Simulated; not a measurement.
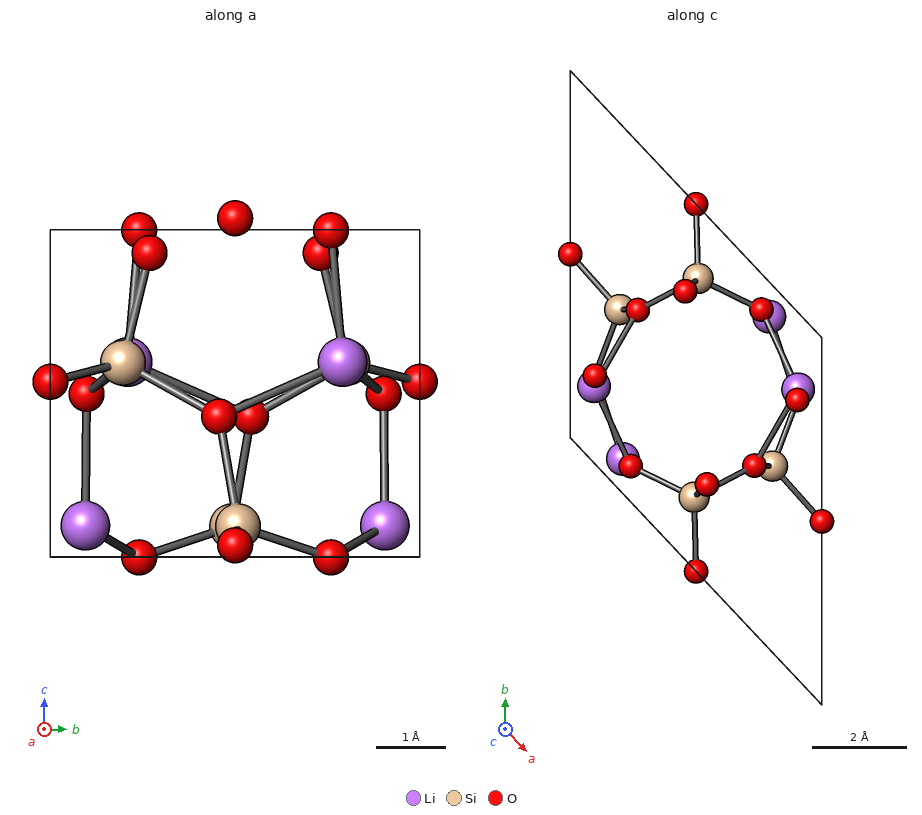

Structure drawing (ball-and-stick), viewed along the a axis and along the c axis. Thin lines show the simulation cell, with boundary atoms drawn in all their periodic places.

Full input:
```yaml
crystal:
  lattice:
    - [2.9024720715, -7.3161160206, 0.0]
    - [2.9024720715, 7.3161160206, 0.0]
    - [0.0, 0.0, 4.7786258536]
  atoms:
    - { symbol: Li, position: [0.094507704, 0.2090905347, 0.5960024684] }
    - { symbol: Li, position: [0.2090905347, 0.094507704, 0.0960024684] }
    - { symbol: Li, position: [0.7909094653, 0.905492296, 0.0960024684] }
    - { symbol: Li, position: [0.905492296, 0.7909094653, 0.5960024684] }
    - { symbol: Si, position: [0.1963711972, 0.4921664444, 0.0939743665] }
    - { symbol: Si, position: [0.8036288028, 0.5078335556, 0.0939743665] }
    - { symbol: Si, position: [0.5078335556, 0.8036288028, 0.5939743665] }
    - { symbol: Si, position: [0.4921664444, 0.1963711972, 0.5939743665] }
    - { symbol: O, position: [0.7596593573, 0.9022291699, 0.4988176531] }
    - { symbol: O, position: [0.9022291699, 0.7596593573, 0.9988176531] }
    - { symbol: O, position: [0.5, 0.0, 0.5357912103] }
    - { symbol: O, position: [0.2403406427, 0.0977708301, 0.4988176531] }
    - { symbol: O, position: [0.0, 0.5, 0.0357912103] }
    - { symbol: O, position: [0.543230656, 0.2683612741, 0.9296425668] }
    - { symbol: O, position: [0.2683612741, 0.543230656, 0.4296425668] }
    - { symbol: O, position: [0.7316387259, 0.456769344, 0.4296425668] }
    - { symbol: O, position: [0.456769344, 0.7316387259, 0.9296425668] }
    - { symbol: O, position: [0.0977708301, 0.2403406427, 0.9988176531] }
kpoints:
  mp_grid: { grid: [4, 4, 4] }
  band_path:
    path:
      - [0.0, 0.0, 0.0]
      - [-0.5, 0.5, 0.0]
      - [-0.7106526997, 0.2893473003, 0.0]
      - [-0.2893473003, -0.2893473003, 0.0]
      - [0.0, 0.0, -0.5]
      - [-0.2893473003, -0.2893473003, -0.5]
      - [-0.7106526997, 0.2893473003, -0.5]
      - [-0.5, 0.5, -0.5]
      - [-0.5, 0.0, 0.0]
      - [0.3125, 0.3125, 0.0]
    npoints: 1
hamiltonian:
  xc: pbe0
scf:
  occupations: { method: fixed }
  n_extra_bands: 8
output:
  forces: true
  stress: true
  eigenvalues: true
```

The calculation used DFT, PBE0, plane waves, PAW, with a kinetic-energy cutoff of 420 eV, k-grid 4×4×4, no spin polarisation.

**Classify it as metallic or gapped, with the value.**

An insulator at this level, with a gap of 7.89 eV, indirect; the smallest direct gap is 8.00 eV.

**How far is the cell from zero pressure?**

The computed pressure is -0.1 GPa, close to zero.

Origin of the cell: a structure listed in the Materials Project. Earlier steps of the study may have refined or changed the cell and positions. It went into a calculation with the program.

Time and hardware: the PBE0 single point behind this (18 atoms in its input) took 2.3 min of wall time on one NVIDIA H100 GPU, with 2 threads of AMD EPYC 7R13 (Zen 3). The host was shared, so the time is rough. The program was a development build.
